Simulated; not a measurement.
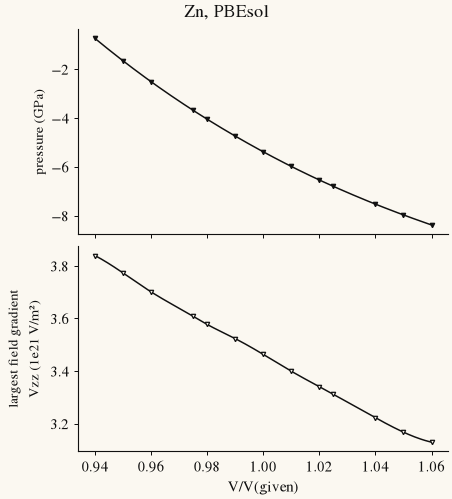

The picture above shows the pressure and largest field gradient Vzz against V/V(given) for Zn, space group P6_3/mmc (No. 194).

Cell as given: a = 2.665 Å, b = 2.665 Å, c = 4.947 Å, α = 90.00°, β = 90.00°, γ = 120.00°; 2 atoms.

Computed with an electronic-structure code: periodic Kohn-Sham DFT of a crystal at fixed atoms, scaled to the stated factor times the given cell; pressure positive in compression. Level: PBEsol.

method frozen-core PAW; relativity scalar; k mesh 18×18×8; occupations Fermi–Dirac; smearing width 0.03 eV; wave cutoff 420 eV; PAW set soft_2.

V(given) is 15.21 Å³/atom.

Give the values behind the plot as a table.

```tsv
V/V(given)	pressure (GPa)	largest field gradient Vzz (1e21 V/m²)
0.940	-0.743	3.839
0.950	-1.660	3.773
0.960	-2.515	3.701
0.975	-3.688	3.608
0.980	-4.052	3.577
0.990	-4.742	3.523
1.000	-5.386	3.463
1.010	-5.985	3.399
1.020	-6.540	3.340
1.025	-6.801	3.311
1.040	-7.529	3.222
1.050	-7.971	3.167
1.060	-8.382	3.129
```

Limits of the calculation: PAW files made with PBE; no gap: field gradients move with the k mesh; the volumes run don't bracket the minimum of the energy, so any equilibrium value is extrapolated; shape and atomic fractions are frozen while scaling, which makes layered, chain and framework solids too stiff.

Timing: 13 timed runs behind this (inputs of 2 atoms) needed 4 to 15 s of wall time each (median 4.2 s), on one thread of Arm Neoverse V2. Launch command: `dft run input.yaml --threads 1 --pin off --max-ram 3072MiB --backend cpu --events-out ev --progress --plain --runs-dir out`. The hosts were shared, and the program was a development build.
